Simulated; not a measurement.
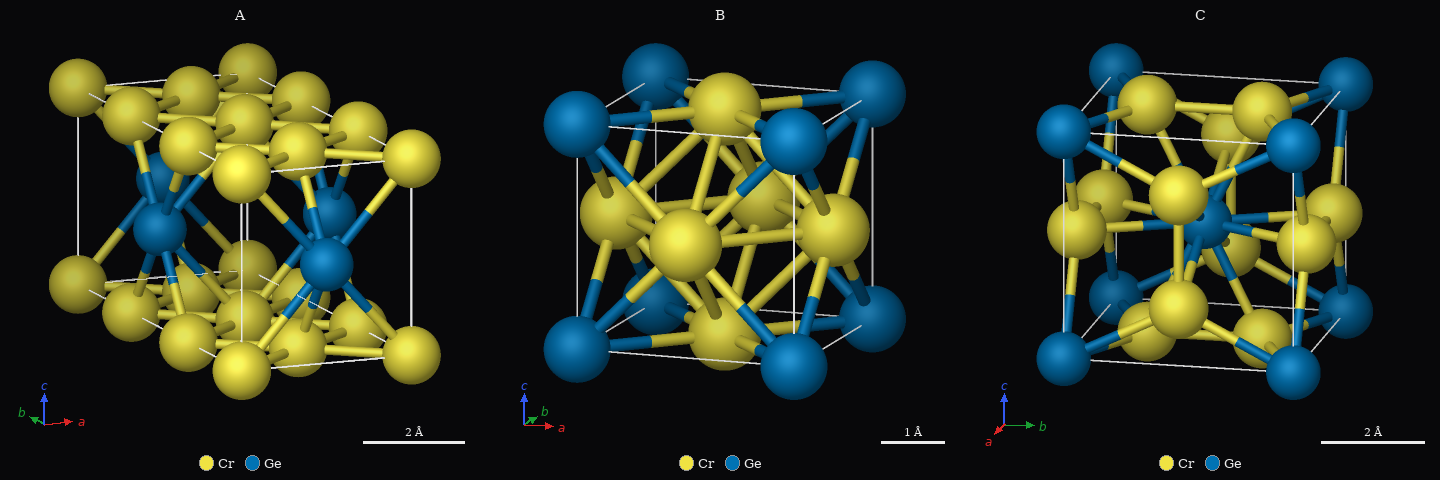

Three structures of Cr₃Ge, each relaxed to rest (conventional cells in solid outline, small ones repeated, each panel with its own scale). Method: DFT PBE, scalar-relativistic, plane waves, PAW, without spin polarisation (spin-restricted runs, not always the ground states).

### What are the structures shown?

A: 8 atoms a cell on a base-centred orthorhombic lattice, Cmmm; B: Cu₃Au (L1₂) type, Pm-3m; C: Cr₃Si (A15) type, Pm-3n.

### Which of these is lowest in energy, and how far above it do the others lie?

C, then B (+269 meV/atom) and A (+949 meV/atom), energies at zero smearing.

### Collect the results in a table.

| panel | structure | E − E(lowest) (meV/atom) | volume (Å³/atom) | gap (eV) |
| --- | --- | --- | --- | --- |
| C | Pm-3n | 0 | 12.0 | metal |
| B | Pm-3m | 269 | 12.3 | metal |
| A | Cmmm | 949 | 15.4 | metal |

Some of these may be structure types tried for this composition rather than known phases, and the most stable form need not be among them. Gaps are taken on the k-mesh, the band path or extra points of each run.

Timing: 3 timed runs behind this (PBE cell relaxation; inputs of 4 to 8 atoms) took 25 to 70 s of wall time each, on 1 to 4 threads of Intel Xeon 6975P-C (Granite Rapids) or Intel Xeon Platinum 8259CL (Skylake/Cascade Lake). The hosts were shared, so the times are rough. The program was a development build.
